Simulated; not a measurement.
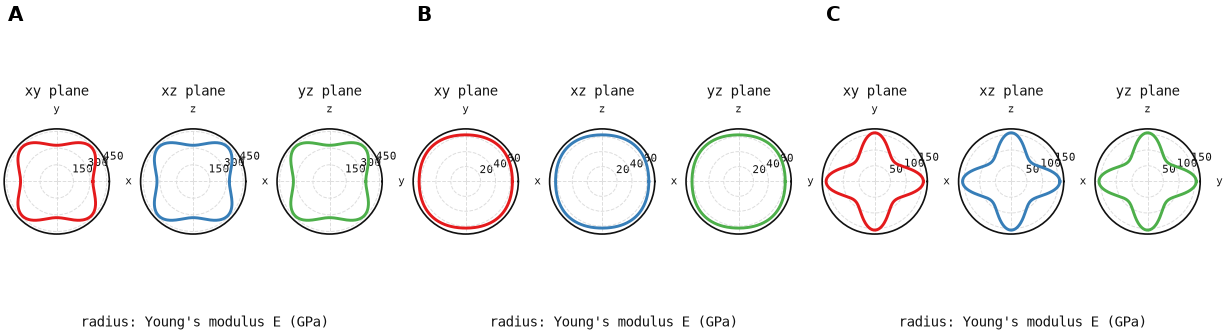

Each panel shows the Young's modulus as a function of direction in the xy, xz and yz planes for one of these solids: HgS, Fm-3m (No. 225), 20.3 Å³/atom, ions relaxed; Rh, Fm-3m (No. 225), 13.5 Å³/atom, ions relaxed; SnAs, Fm-3m (No. 225), 23.3 Å³/atom, ions relaxed.

Computed with an electronic-structure code: elastic stress-strain coefficients at zero temperature from small strains of the given cell, Voigt order xx yy zz yz xz xy, Cartesian axes of the cell vectors; plane waves with PAW datasets, Γ-centred k mesh. Level: PBEsol, no spin polarisation.

Question: Which panel belongs to which solid?

Answer: A is Rh (E along x, y, z: 326, 326, 326 GPa); B is HgS (E along x, y, z: 62.5, 62.5, 62.5 GPa); C is SnAs (E along x, y, z: 155, 155, 155 GPa).

For HgS, limits of the calculation: metal sensitive to the k mesh.

For Rh, limits of the calculation: metal sensitive to the k mesh.

For SnAs, limits of the calculation: metal sensitive to the k mesh.

Timing: 3 timed runs behind this (PBEsol elastic-constant) took 44 to 89 s of wall time each, on one thread of various Arm Neoverse and Intel Xeon processors. The hosts were shared, and the program was a development build.
